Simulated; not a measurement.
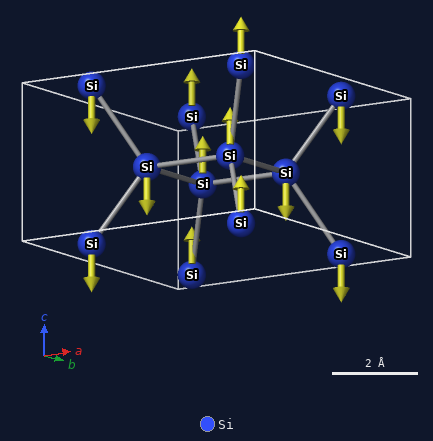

The lowest optical mode of crystalline Si, space group I4/mmm (No. 139), at the zone centre. The yellow arrows give the relative displacements of the atoms. A ball-and-stick model of the conventional cell (2 times the calculation's cell), seen from a free direction. Lengths and directions refer to the drawn axes.

Theory: DFT r2SCAN, scalar-relativistic, plane waves, PAW.

The input:
```yaml
crystal:
  lattice:
    - [-3.3273296539, 3.3273296539, 1.9218805228]
    - [3.3273296539, -3.3273296539, 1.9218805228]
    - [3.3273296539, 3.3273296539, -1.9218805228]
  atoms:
    - { symbol: Si, position: [0.1787531995, 0.1787531995, 0.3575063991] }
    - { symbol: Si, position: [0.8212468005, 0.8212468005, 0.642493601] }
    - { symbol: Si, position: [0.1787531995, 0.8212468005, 0.0] }
    - { symbol: Si, position: [0.8212468005, 0.1787531995, 0.0] }
basis:
  ecutwfc: 500
kpoints:
  mp_grid: { grid: [10, 10, 10] }
hamiltonian:
  xc: r2scan
scf:
  occupations: { method: gaussian, width: 0.05 }
output:
  eigenvalues: true
phonons:
  method: fd
  supercell: [1, 1, 1]
  amplitude: 0.02
  eigenvectors: true
  dielectric: false
```

Run as
```bash
dft run input.yaml --threads 2 --pin off --max-ram 5120MiB --backend cpu --events-out ev --progress --plain --runs-dir out
```

Frequencies are those without the non-analytic (LO–TO) term.

**Is the structure stable against all modes at this point?**

Yes: this softest mode has a real frequency, and so have all others here. That speaks for this wave vector alone: the rest of the zone isn't judged here. This is the B₁u mode at 19.3 meV, the lowest optical level, silent by symmetry (neither infrared- nor Raman-active). All motion is along c; atoms of one kind move against one another, with no net shift of their sublattice; the Si–Si bond lengths don't change to first order, so for these it is a bending, tilting or sliding motion.

A run of the r2SCAN phonon calculation behind this took 94 s of wall time on 2 threads of Intel Xeon Platinum 8488C (Sapphire Rapids), with a peak memory of 1.1 GiB. The host was shared with other jobs. The program was a development build.
